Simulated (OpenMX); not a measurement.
# Sn: 7 runs along one coordinate

System: Sn (1 atom in the cell).
Method: Kohn-Sham DFT of a periodic cell, PBE, OpenMX 2013 PBE set, no spin polarisation (OpenMX 3.8.5).

The 7 runs differ only in the geometry, by an even scaling of the cell at fixed fractional positions. The structure derives from a Materials Project entry.

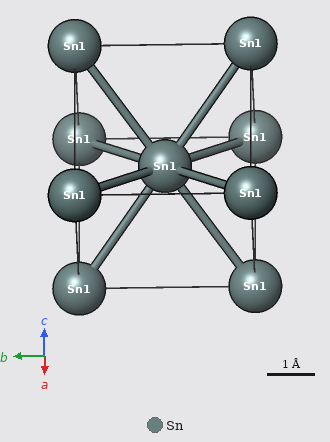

Figure 1. The structure of run 4 (ball-and-stick view of the cell 2 times as large as that of the calculation, set on its symmetry axes, seen at an oblique angle; atoms are numbered from 1 in the order of the input).

**Input of run 4**
```
System.CurrrentDirectory             ./
System.Name                          Sn
DATA.PATH                            ./DFT_DATA13
level.of.stdout                      1
level.of.fileout                     1
Species.Number                       1
<Definition.of.Atomic.Species
  Sn  Sn7.0-s3p2d2           Sn_PBE13
Definition.of.Atomic.Species>

Atoms.Number                         1
Atoms.SpeciesAndCoordinates.Unit     FRAC
<Atoms.SpeciesAndCoordinates
    1  Sn    0.0000000000    0.0000000000    0.0000000000   7.000  7.000
Atoms.SpeciesAndCoordinates>

Atoms.UnitVectors.Unit               Ang
<Atoms.UnitVectors
    -1.8946518192    1.8946518192    1.8946518192
     1.8946518192   -1.8946518192    1.8946518192
     1.8946518192    1.8946518192   -1.8946518192
Atoms.UnitVectors>

scf.XcType                           GGA-PBE
scf.SpinPolarization                 off
scf.ElectronicTemperature            580.226
scf.energycutoff                     500.0
scf.maxIter                          100
scf.EigenvalueSolver                 band
scf.Kgrid                            11 11 11
scf.Mixing.Type                      rmm-diisk
scf.Init.Mixing.Weight               0.05
scf.Min.Mixing.Weight                0.001
scf.Max.Mixing.Weight                0.3
scf.Mixing.History                   25
scf.Mixing.StartPulay                8
scf.criterion                        1.0e-8
scf.stress.tensor                    on
MD.Type                              nomd
```

Command:
```bash
openmx Sn.dat -nt 1 > Sn.std
```

Lattice vectors (Å) and fractional positions of run 4:
```
  -1.894652    1.894652    1.894652
   1.894652   -1.894652    1.894652
   1.894652    1.894652   -1.894652
Sn  0.000000  0.000000  0.000000
```

Run 6 has the same physical settings and fractional positions; its lattice vectors (Å) are:
```
  -1.919584    1.919584    1.919584
   1.919584   -1.919584    1.919584
   1.919584    1.919584   -1.919584
```

**Results, with one run withheld**

| run | volume per atom (Å³) | free energy per atom, from the lowest run given (meV) |
| --- | --- | --- |
| 1 | 25.573 | 12.63 |
| 2 | 26.117 | 0.00 |
| 3 | 26.661 | 1.34 |
| 4 | 27.205 | 18.42 |
| 5 | 27.749 | 48.37 |
| 6 | 28.293 | ? |
| 7 | 28.837 | 125.12 |

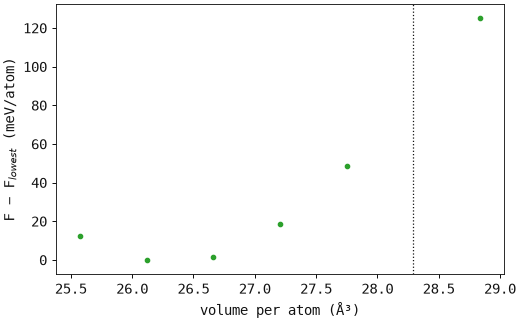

Figure 2. Free energy per atom of the runs given; the dotted line marks run 6.

Fit the runs given and predict run 6.

A cubic polynomial in V^(−2/3) (the Birch–Murnaghan form), fitted to the 6 runs given, misses them by at most 1.26 meV per atom. With x = V^(−2/3) − 0.11114 Å⁻², it reads F = 11.059 − 12487 x + 2.8087e+06 x² + 9.3974e+07 x³ (meV per atom). At run 6 it gives 83.44 meV per atom, and the run itself gives 86.59. The fit has its minimum at 26.271 Å³ per atom, where V d²F/dV² gives 234 GPa: the bulk modulus at this level, since symmetry fixes the shape and the positions.

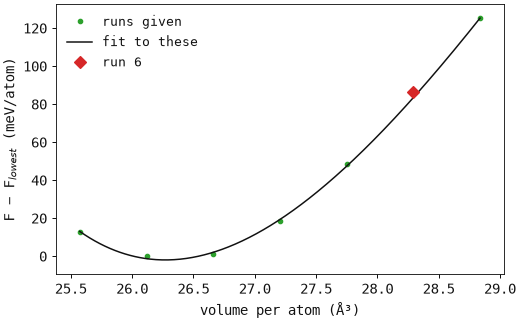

Figure 3. The fit and the withheld run.

**Some lines of the output (run 6)**
```
[...]
  Cell_Volume =    190.931714126684 (Bohr^3)
        Total energy (Hartree) at MD = 1
   kloop=0
   kloop=1
   kloop=665
```

Notes: Points of doubt noted for this run: few d functions beyond semicore. With a small basis of atomic orbitals these values can differ much from converged plane-wave results.

Cost: 7 timed runs behind this (PBE single point) took 48 to 58 s of wall time each (median 52 s), on one thread of Arm Neoverse N1. The hosts were shared with other jobs, which can slow a run.
